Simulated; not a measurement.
Band-structure calculation of WO₃ (part 2 of 2)

Continued. System: WO₃ (P4/nmm, 8 atoms in the cell). Method: DFT, dielectric-dependent PBE0 (fraction 1/eps_inf of PBE), plane waves, PAW, no spin polarisation; cutoff 420 eV, 4×4×4 k-mesh, fixed occupations. The structure derives from an entry of the Crystallography Open Database. The geometry comes from this level: r2SCAN.

## File bands.tsv
```
# k_distance	band_0	band_1	band_2	band_3	band_4	band_5	band_6	band_7	band_8	band_9	band_10	band_11	band_12	band_13	band_14	band_15	band_16	band_17	band_18	band_19	band_20	band_21	band_22	band_23	band_24	band_25	band_26	band_27	band_28	band_29	band_30	band_31	band_32	band_33	band_34	band_35	band_36	band_37
# fermi_ev = 5.204014
# lock_threshold_ev = 1e-6
# [0, 0, 0] at k_distance = 0.000000
# [0, 0.5, 0] at k_distance = 0.592698
# [0.5, 0.5, 0] at k_distance = 1.185397
# [0, 0, 0.5] at k_distance = 2.338209
# [0, 0.5, 0.5] at k_distance = 2.930908
# [0.5, 0.5, 0.5] at k_distance = 3.523606
# levels_relative_to = fermi_ev
# free_energy_ev = -24173.703299
# largest_residual_norms_ev = 3.882e-4 3.889e-4 4.602e-4 4.038e-4 7.719e-5 8.043e-5 4.706e-4 4.708e-4 3.359e-4 3.362e-4 2.813e-4 2.913e-4 3.200e-4 3.287e-4 9.767e-4 8.605e-4 1.170e-3 1.166e-3 5.149e-4 5.050e-4 1.583e-3 1.597e-3 7.120e-4 7.125e-4 5.772e-4 6.284e-4 1.133e-3 1.138e-3 1.016e-3 1.024e-3 6.354e-4 5.302e-4 1.450e-3 1.459e-3 1.333e-3 1.338e-3 1.078e-3 9.739e-4
0.000000	-77.007081	-77.006370	-40.496464	-40.489000	-40.419736	-40.419736	-40.339142	-40.339142	-19.629726	-18.814383	-18.795104	-18.619563	-17.518043	-17.518043	-7.593564	-7.255421	-5.960482	-4.359025	-4.359025	-3.505777	-3.103130	-3.103130	-2.990248	-2.990248	-2.803921	-1.741298	-1.741298	-1.687225	-1.294460	-1.160257	-1.160257	-0.005813	1.746142	2.868097	2.868097	6.101668	6.491903	6.491903
0.592698	-77.006737	-77.006737	-40.493475	-40.493475	-40.379669	-40.379669	-40.378915	-40.378915	-19.043724	-19.043724	-18.346950	-18.346950	-18.220702	-18.220702	-5.563803	-5.563803	-5.365221	-5.365221	-4.355891	-4.355891	-3.698094	-3.698094	-3.352391	-3.352391	-2.741183	-2.741183	-2.079784	-2.079784	-2.074892	-2.074892	-0.830283	-0.830283	4.487756	4.487756	4.858807	4.858807	4.882882	4.882882
1.185397	-77.006737	-77.006737	-40.492802	-40.492802	-40.426234	-40.426234	-40.332926	-40.332926	-19.274398	-19.274398	-18.626459	-18.626459	-17.562348	-17.562348	-7.454316	-7.454316	-4.279375	-4.279375	-3.794988	-3.794988	-3.154253	-3.154253	-3.096474	-3.096474	-2.722522	-2.722522	-2.133582	-2.133582	-1.735458	-1.735458	-1.560874	-1.560874	3.025369	3.025369	5.458459	5.458459	6.451589	6.451589
2.338209	-77.006978	-77.006242	-40.542139	-40.533687	-40.416618	-40.416618	-40.336441	-40.336441	-19.379680	-18.780065	-17.827376	-17.751356	-17.501986	-17.501986	-7.593940	-7.318397	-6.816197	-6.771633	-5.883055	-5.846204	-5.846204	-3.686632	-3.686632	-2.958287	-2.958287	-2.415294	-1.531492	-1.182600	-1.182600	-0.387566	-0.387566	0.000000	1.757262	5.158508	5.158508	6.839549	6.926532	7.131859
2.930908	-77.006617	-77.006617	-40.538466	-40.538466	-40.376688	-40.376688	-40.376131	-40.376131	-18.544215	-18.544215	-18.205381	-18.205381	-17.786398	-17.786398	-6.915690	-6.915690	-5.702309	-5.702309	-5.535782	-5.535782	-4.699656	-4.699656	-4.593307	-4.593307	-4.261566	-4.261566	-1.014359	-1.014359	-0.920302	-0.920302	-0.683619	-0.683619	4.758972	4.758972	5.906677	5.906677	6.042705	6.042705
3.523606	-77.006617	-77.006617	-40.537912	-40.537912	-40.423134	-40.423134	-40.330057	-40.330057	-19.053589	-19.053589	-17.787460	-17.787460	-17.544618	-17.544618	-7.452124	-7.452124	-6.822741	-6.822741	-5.901943	-5.901943	-3.753551	-3.753551	-3.647527	-3.647527	-2.538133	-2.538133	-2.122198	-2.122198	-1.934477	-1.934477	-0.421985	-0.421985	5.187890	5.187890	5.450250	5.450250	7.123250	7.123250
```

## File rho_z.tsv
```
# z_ang	rho[e/angstrom^3]
# format = dft-planar-average/11
# lattice	5.300490994	0.000000000	0.000000000
# lattice	0.000000000	5.300490994	0.000000000
# lattice	0.000000000	0.000000000	3.969412620
# sites	8
# site	74	2.650245497	0.000000000	3.691710062
# site	74	0.000000000	2.650245497	0.277702558
# site	8	1.325122748	3.975368245	0.000000000
# site	8	3.975368245	3.975368245	0.000000000
# site	8	3.975368245	1.325122748	0.000000000
# site	8	1.325122748	1.325122748	0.000000000
# site	8	2.650245497	0.000000000	1.952532195
# site	8	0.000000000	2.650245497	2.016880425
0.000000	1.593240e0
0.147015	1.493845e0
0.294031	1.235145e0
0.441046	9.179529e-1
0.588061	6.378435e-1
0.735076	4.251613e-1
0.882092	2.749138e-1
1.029107	1.872633e-1
1.176122	1.569821e-1
1.323138	1.732843e-1
1.470153	2.305929e-1
1.617168	3.220360e-1
1.764183	4.178920e-1
1.911199	4.778557e-1
2.058214	4.778557e-1
2.205229	4.178920e-1
2.352245	3.220360e-1
2.499260	2.305929e-1
2.646275	1.732843e-1
2.793290	1.569821e-1
2.940306	1.872633e-1
3.087321	2.749138e-1
3.234336	4.251613e-1
3.381351	6.378435e-1
3.528367	9.179529e-1
3.675382	1.235145e0
3.822397	1.493845e0
```

## File v_z.tsv
```
# z_ang	v_es[eV]	v_tot[eV]
# format = dft-planar-average/11
# xc	{"exchange":"pbe","correlation":"pbe","exx":{"coeff":0.15591528699066357,"omega":null}}
# density_cutoff_ev	1680
# datasets	W=:simpson_from_first_knot:soft:fock:shift=0	O=:simpson_from_first_knot:soft:fock:shift=0
# lattice	5.300490994	0.000000000	0.000000000
# lattice	0.000000000	5.300490994	0.000000000
# lattice	0.000000000	0.000000000	3.969412620
# sites	8
# site	74	2.650245497	0.000000000	3.691710062
# site	74	0.000000000	2.650245497	0.277702558
# site	8	1.325122748	3.975368245	0.000000000
# site	8	3.975368245	3.975368245	0.000000000
# site	8	3.975368245	1.325122748	0.000000000
# site	8	1.325122748	1.325122748	0.000000000
# site	8	2.650245497	0.000000000	1.952532195
# site	8	0.000000000	2.650245497	2.016880425
0.000000	-9.637744e0	-2.278944e1
0.147015	-8.745807e0	-2.167542e1
0.294031	-6.229687e0	-1.850503e1
0.441046	-2.739576e0	-1.400044e1
0.588061	1.287313e0	-8.679839e0
0.735076	4.559618e0	-4.067526e0
0.882092	6.645735e0	-8.800674e-1
1.029107	8.385091e0	1.746875e0
1.176122	9.723147e0	3.576741e0
1.323138	1.030476e1	4.382558e0
1.470153	9.907876e0	3.990997e0
1.617168	9.166837e0	3.139038e0
1.764183	8.437069e0	2.287406e0
1.911199	7.969437e0	1.671746e0
2.058214	7.969437e0	1.671746e0
2.205229	8.437069e0	2.287406e0
2.352245	9.166837e0	3.139038e0
2.499260	9.907876e0	3.990997e0
2.646275	1.030476e1	4.382558e0
2.793290	9.723147e0	3.576741e0
2.940306	8.385091e0	1.746875e0
3.087321	6.645735e0	-8.800674e-1
3.234336	4.559618e0	-4.067526e0
3.381351	1.287313e0	-8.679839e0
3.528367	-2.739576e0	-1.400044e1
3.675382	-6.229687e0	-1.850503e1
3.822397	-8.745807e0	-2.167542e1
```

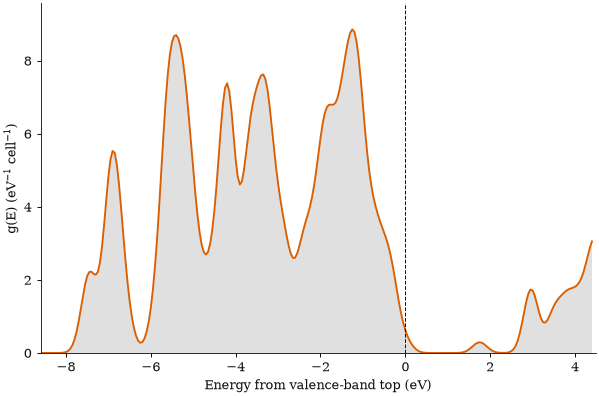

*Density of states (the curve is built from the levels of the k mesh with Gaussians 0.4 eV wide, which also blur the band edges), with energies from the valence-band top.*

There is a gap of 1.75 eV on the k-point mesh. Small ripples come from the finite k-point mesh.

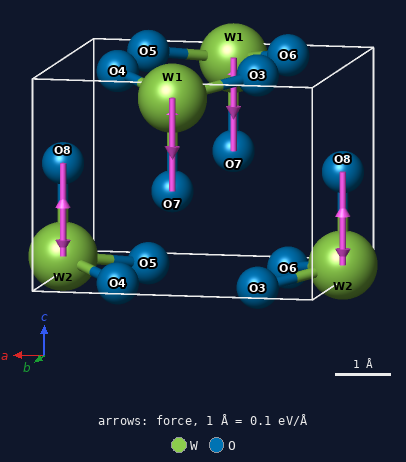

*Forces on the atoms as pink arrows (ball-and-stick view of the cell of the calculation, seen at an oblique angle; atoms are numbered from 1 in the order of the input).*

The largest act on O7, O8 (0.17 eV/Å); W1, W2 (0.12 eV/Å). The geometry is not a stationary point of this energy.

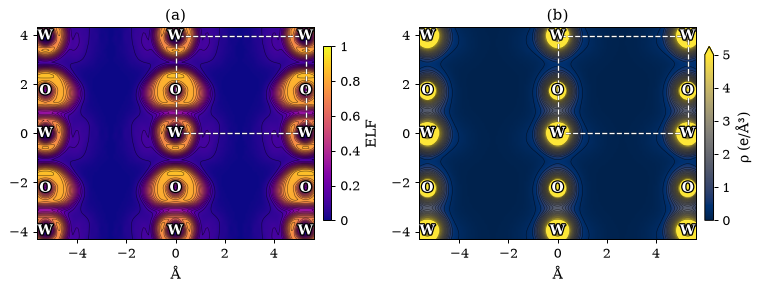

*(a) electron localisation function; (b) valence charge density (pseudo) on the (010) plane of the conventional cell.*

The plane passes through W and O nuclei. W–O (1.74 Å): the density is about 1.7 e/Å³ at the midpoint; the ELF peaks at about 0.75 in the valence shell of O, 0.5 Å from its nucleus, and drops to about 0.30 between the two atoms. The density dies away to nearly zero in the voids. The strong features right at W lie inside the PAW spheres (semicore, d or f shells) and say nothing about bonding. The plotted fields are those of the smooth pseudo-waves, so they aren't physical inside the PAW spheres.

The run was set up as follows.

## Input
```yaml
crystal:
  lattice:
    - [5.3004909937, 0.0, 0.0]
    - [0.0, 5.3004909937, 0.0]
    - [0.0, 0.0, 3.9694126196]
  atoms:
    - { symbol: W, position: [0.5, 0.0, 0.9300393826] }
    - { symbol: W, position: [0.0, 0.5, 0.0699606174] }
    - { symbol: O, position: [0.25, 0.75, 0.0] }
    - { symbol: O, position: [0.75, 0.75, 0.0] }
    - { symbol: O, position: [0.75, 0.25, 0.0] }
    - { symbol: O, position: [0.25, 0.25, 0.0] }
    - { symbol: O, position: [0.5, 0.0, 0.4918944897] }
    - { symbol: O, position: [0.0, 0.5, 0.5081055103] }
  host: atoms
kpoints:
  mp_grid: { grid: [4, 4, 4] }
  band_path:
    path:
      - [0.0, 0.0, 0.0]
      - [0.0, 0.5, 0.0]
      - [0.5, 0.5, 0.0]
      - [0.0, 0.0, 0.5]
      - [0.0, 0.5, 0.5]
      - [0.5, 0.5, 0.5]
    npoints: 1
hamiltonian:
  xc:
    exchange: pbe
    correlation: pbe
    exx: { coeff: inverse_dielectric }
scf:
  occupations: { method: fixed }
  n_extra_bands: 6
output:
  forces: true
  stress: true
  eigenvalues: true
  write_density: true
  write_potential: true
  elf: true
  volumetric_format: npy
```

Run as:
```bash
dft run input.yaml --threads 4 --pin off --max-ram 7372MiB --backend cpu --events-out ev --progress --plain --runs-dir out
```

## Results in brief

- outcome: converged
- space group (tolerance 0.01 Å): P4/nmm (129)
- electrons treated: 64
- free energy: −24173.7033 eV
- Fermi energy: 5.204 eV
- gap on the k-point mesh: 1.75 eV
- pressure: 0.50 GPa
- largest force (length of the vector): 0.168 eV/Å
- hardware: 4 threads of Arm Neoverse N1, 16 GiB of memory available, shared host
- wall time: 2.5 min (CPU time 9.2 min)
- peak memory: 2.1 GiB

## Remarks

The program warns: the exchange loop's threshold is looser than advised for the stress; the SCF threshold is looser than advised for the printed stress. Spin–orbit coupling is left out, which matters for W.
